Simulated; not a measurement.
Single-point calculation of GaAs (part 2 of 2)

The same run, continued: GaAs (slab, 16 atoms in the cell); DFT PBE+D3(BJ), scalar-relativistic, plane waves, PAW, no spin polarisation; cutoff 420 eV, 2×2×1 k-mesh, Gaussian smearing of 0.05 eV. The structure derives from an entry of the Crystallography Open Database. It belongs to a series of runs on one base structure; here: the slab at its places in the relaxed adsorbed structure.

## Output, continued
```
  k-point 1: bands = ["-36.8540", "-36.8451", "-36.8450", "-36.8385", "-36.8342", "-36.8301", "-36.8301", "-36.8227", "-36.8226", "-36.8084", "-36.8052", "-36.7982", "-36.7981", "-36.7956", "-36.7954", "-36.7764", "-36.7596", "-36.7592", "-36.7288", "-36.7288", "-35.5647", "-35.5646", "-35.5634", "-35.5629", "-35.5627", "-35.5622", "-35.5604", "-35.5603", "-35.5597", "-35.5572", "-35.5571", "-35.5560", "-35.5540", "-35.5539", "-35.5534", "-35.5124", "-35.5122", "-35.5045", "-35.5028", "-35.5024", "-16.6667", "-16.6235", "-16.6207", "-16.5353", "-16.5325", "-16.4678", "-16.4455", "-16.4368", "-16.4295", "-16.4158", "-16.4121", "-16.4035", "-16.3977", "-16.3933", "-16.3393", "-16.3355", "-16.3304", "-16.3220", "-16.3059", "-16.3018", "-15.4988", "-15.4922", "-15.4785", "-15.4649", "-15.4470", "-15.4371", "-15.4232", "-15.4175", "-15.4059", "-15.4029", "-15.3982", "-15.3922", "-15.3476", "-15.3456", "-15.3441", "-15.3376", "-15.3244", "-15.3191", "-15.3092", "-15.3060", "-13.0312", "-12.9262", "-12.2064", "-12.1127", "-11.4707", "-11.4507", "-10.6793", "-10.6664", "-7.7716", "-7.6820", "-6.7448", "-6.6609", "-6.6486", "-6.4221", "-5.3744", "-5.2590", "-4.8206", "-4.7111", "-3.8601", "-3.8368", "-3.7010", "-3.6365", "-3.5294", "-3.5251", "-3.1396", "-2.9926", "-2.0609", "-1.9502", "-1.6726", "-1.6527", "-1.4175", "-1.3876", "-0.8080", "-0.6464", "-0.3594", "-0.0744", "0.8487", "0.9991", "1.9059", "1.9229", "1.9869", "2.1304", "2.7507", "2.9253", "2.9917", "3.1131", "3.2587", "3.4131", "3.5512", "3.7471", "3.8125", "3.9015", "3.9802", "4.0202", "4.1831"]
  k-point 2: bands = ["-36.8540", "-36.8453", "-36.8448", "-36.8385", "-36.8342", "-36.8302", "-36.8300", "-36.8228", "-36.8225", "-36.8084", "-36.8052", "-36.7984", "-36.7979", "-36.7960", "-36.7951", "-36.7764", "-36.7596", "-36.7592", "-36.7288", "-36.7288", "-35.5649", "-35.5644", "-35.5634", "-35.5631", "-35.5624", "-35.5623", "-35.5604", "-35.5602", "-35.5597", "-35.5573", "-35.5569", "-35.5560", "-35.5541", "-35.5536", "-35.5535", "-35.5124", "-35.5122", "-35.5045", "-35.5028", "-35.5024", "-16.6666", "-16.6226", "-16.6215", "-16.5354", "-16.5324", "-16.4691", "-16.4484", "-16.4345", "-16.4304", "-16.4133", "-16.4056", "-16.4037", "-16.4009", "-16.3965", "-16.3428", "-16.3378", "-16.3247", "-16.3180", "-16.3069", "-16.3047", "-15.4999", "-15.4899", "-15.4798", "-15.4651", "-15.4470", "-15.4369", "-15.4230", "-15.4174", "-15.4060", "-15.4034", "-15.3982", "-15.3919", "-15.3481", "-15.3458", "-15.3436", "-15.3371", "-15.3249", "-15.3191", "-15.3093", "-15.3058", "-13.0231", "-12.9377", "-12.1969", "-12.1167", "-11.4730", "-11.4490", "-10.6786", "-10.6669", "-7.7626", "-7.7006", "-6.7543", "-6.6630", "-6.6544", "-6.4084", "-5.3648", "-5.2594", "-4.8121", "-4.7015", "-3.8642", "-3.8312", "-3.6986", "-3.6357", "-3.5297", "-3.5256", "-3.1334", "-3.0132", "-2.0611", "-1.9487", "-1.6745", "-1.6515", "-1.4134", "-1.3896", "-0.8041", "-0.6488", "-0.3555", "-0.0788", "0.8426", "0.9786", "1.8929", "1.9302", "1.9796", "2.1160", "2.7569", "2.9122", "2.9915", "3.1367", "3.2732", "3.3973", "3.5383", "3.7477", "3.8055", "3.8934", "3.9809", "4.0209", "4.1991"]
  k-point 3: bands = ["-36.8540", "-36.8451", "-36.8450", "-36.8385", "-36.8342", "-36.8301", "-36.8301", "-36.8227", "-36.8226", "-36.8084", "-36.8052", "-36.7982", "-36.7981", "-36.7956", "-36.7954", "-36.7764", "-36.7596", "-36.7592", "-36.7288", "-36.7287", "-35.5647", "-35.5646", "-35.5634", "-35.5629", "-35.5627", "-35.5622", "-35.5604", "-35.5603", "-35.5597", "-35.5572", "-35.5571", "-35.5560", "-35.5540", "-35.5539", "-35.5534", "-35.5124", "-35.5122", "-35.5045", "-35.5028", "-35.5024", "-16.6667", "-16.6235", "-16.6207", "-16.5353", "-16.5325", "-16.4678", "-16.4455", "-16.4369", "-16.4294", "-16.4158", "-16.4121", "-16.4035", "-16.3977", "-16.3933", "-16.3393", "-16.3355", "-16.3304", "-16.3220", "-16.3059", "-16.3018", "-15.4988", "-15.4922", "-15.4785", "-15.4650", "-15.4470", "-15.4371", "-15.4232", "-15.4175", "-15.4059", "-15.4029", "-15.3982", "-15.3922", "-15.3476", "-15.3456", "-15.3441", "-15.3376", "-15.3244", "-15.3191", "-15.3092", "-15.3060", "-13.0312", "-12.9262", "-12.2064", "-12.1127", "-11.4706", "-11.4507", "-10.6793", "-10.6664", "-7.7718", "-7.6820", "-6.7447", "-6.6609", "-6.6486", "-6.4221", "-5.3744", "-5.2590", "-4.8205", "-4.7112", "-3.8600", "-3.8369", "-3.7010", "-3.6364", "-3.5294", "-3.5250", "-3.1397", "-2.9926", "-2.0608", "-1.9503", "-1.6726", "-1.6527", "-1.4176", "-1.3876", "-0.8080", "-0.6466", "-0.3593", "-0.0744", "0.8486", "0.9990", "1.9062", "1.9231", "1.9870", "2.1306", "2.7507", "2.9252", "2.9917", "3.1129", "3.2586", "3.4131", "3.5510", "3.7471", "3.8124", "3.9016", "3.9802", "4.0202", "4.1832"]
```

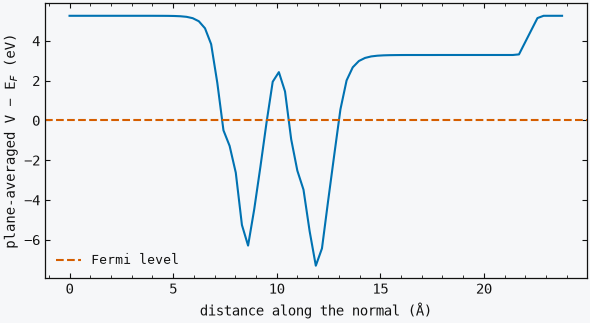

Plane average of the electrostatic potential energy of an electron across the cell, from the Fermi level. The vacuum level lies 3.29 eV above the Fermi level on the upper side and 5.26 eV on the lower.

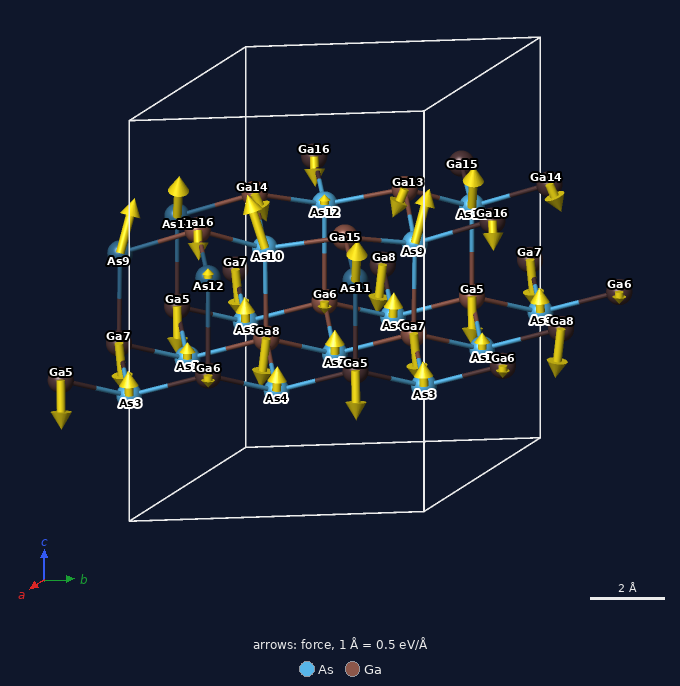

Forces on the atoms as yellow arrows (ball-and-stick view of the cell of the calculation, with the vacuum cut short, seen slightly off an axis; neighbours outside the cell are drawn fainter; atoms are numbered from 1 in the order of the input); the smallest are left out. The largest act on As9, As10 (0.77 eV/Å); Ga7, Ga8 (0.71 eV/Å); Ga5 (0.68 eV/Å); As11 (0.67 eV/Å), among others. The geometry is not a stationary point of this energy.

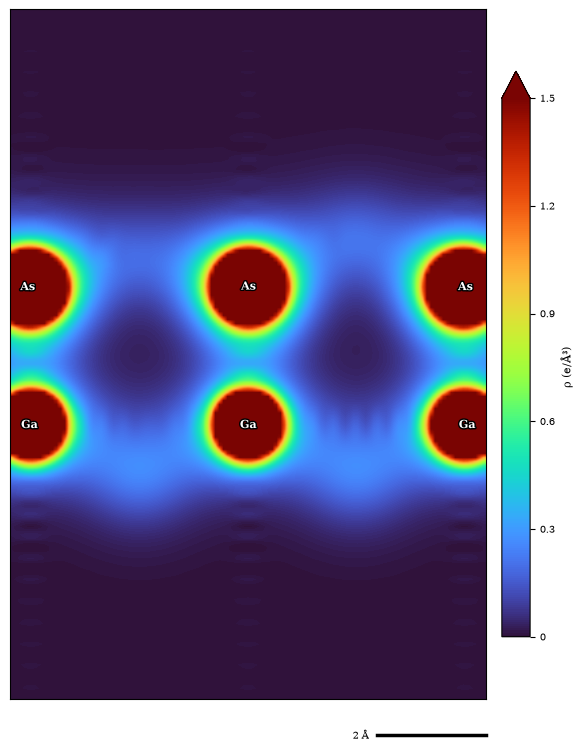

Valence pseudo-density on the (010) plane of the calculation cell, a cut from vacuum to vacuum. Ga–As (2.53 Å): ρ is about 0.4 e/Å³ halfway, with its minimum of 0.33 e/Å³ about 1.1 Å from Ga. The density dies away to nearly zero in the vacuum. Core electrons are frozen (PAW), so the fields are smoothed inside the atomic spheres.

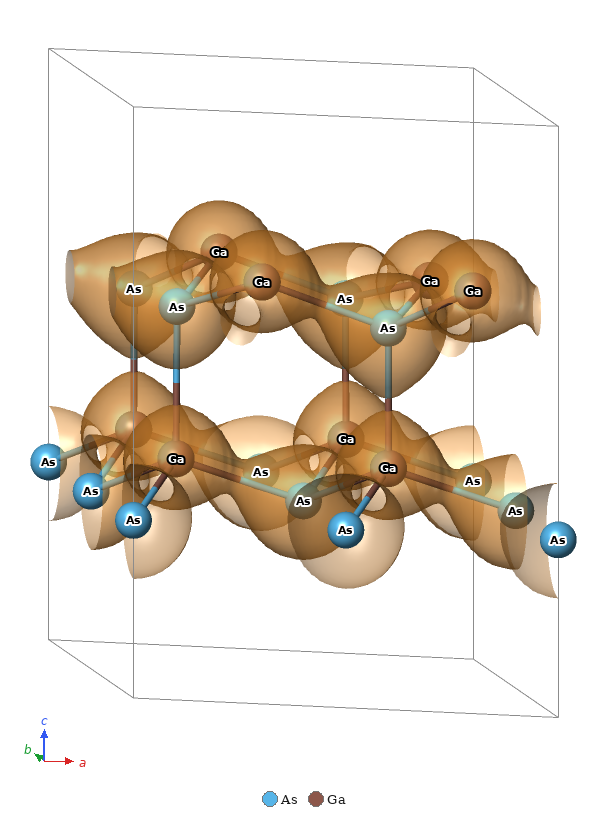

Isosurface of the valence charge density (pseudo) at 0.4 e/Å³ (orange), seen slightly off an axis. Sticks mark near contacts. At this value the density is joined into sheets; it holds about 80 % of the electrons treated as valence (semicore included). It is pinched off along the Ga–As (2.53 Å) and Ga–As (2.74 Å) contacts. On the grid the lowest density along these lines, outside the cores, is 0.52 e/Å³ (Ga–As, 2.41 Å), 0.47 e/Å³ (Ga–As, 2.46 Å), 0.33 e/Å³ (Ga–As, 2.53 Å) and 0.23 e/Å³ (Ga–As, 2.74 Å).

The run was set up as follows.

## Input file
```yaml
crystal:
  lattice:
    - [8.0267120191, 0.0, 0.0]
    - [-4.0133560095, 6.9513365174, 0.0]
    - [0.0, 0.0, 24.0706143248]
  atoms:
    - { symbol: As, position: [0.5, 0.0, 0.332355456] }
    - { symbol: As, position: [0.5, 0.5, 0.332355456] }
    - { symbol: As, position: [0.0, 0.0, 0.332355456] }
    - { symbol: As, position: [0.0, 0.5, 0.332355456] }
    - { symbol: Ga, position: [0.1666666667, 0.8333333333, 0.3663896046] }
    - { symbol: Ga, position: [0.1666666667, 0.3333333333, 0.3663896046] }
    - { symbol: Ga, position: [0.6666666667, 0.8333333333, 0.3663896046] }
    - { symbol: Ga, position: [0.6666666667, 0.3333333333, 0.3663896046] }
    - { symbol: As, position: [0.6655945265, 0.8370909862, 0.4714669497] }
    - { symbol: As, position: [0.665585106, 0.32846108, 0.4714702367] }
    - { symbol: As, position: [0.1686377118, 0.8342951533, 0.4718414947] }
    - { symbol: As, position: [0.1692216776, 0.3345841512, 0.4802294922] }
    - { symbol: Ga, position: [0.3353700072, 0.6723866492, 0.5085022026] }
    - { symbol: Ga, position: [0.3353806066, 0.1629384542, 0.5085072494] }
    - { symbol: Ga, position: [0.8311087557, 0.6655311419, 0.4948357402] }
    - { symbol: Ga, position: [0.8320733761, 0.1660159986, 0.5088621466] }
basis:
  ecutwfc: 420
kpoints:
  mp_grid: { grid: [2, 2, 1] }
hamiltonian:
  xc: pbe
  dispersion: d3bj
scf:
  occupations: { method: gaussian, width: 0.05 }
output:
  forces: true
  eigenvalues: true
  write_density: true
  volumetric_format: npy
efield:
  axis: 3
  dipole_correction: true
  ramp_width: 0.04
```

Launch command:
```bash
dft run input.yaml --threads 4 --pin off --max-ram 10240MiB --backend cpu --events-out ev --progress --plain --runs-dir out
```

## Results in brief

- outcome: converged
- electrons treated: 224
- free energy: −69115.6029 eV
- work function, top face: 3.29 eV
- work function, bottom face: 5.26 eV
- Fermi energy: −0.845 eV
- gap on the k-point mesh: 0.07 eV
- work function (upper face): 3.29 eV
- largest force (length of the vector): 0.771 eV/Å
- hardware: 4 threads of Intel Xeon (Granite Rapids), 32 GiB of memory available, shared host
- wall time: 8.1 s (CPU time 30 s)
- peak memory: 3.5 GiB
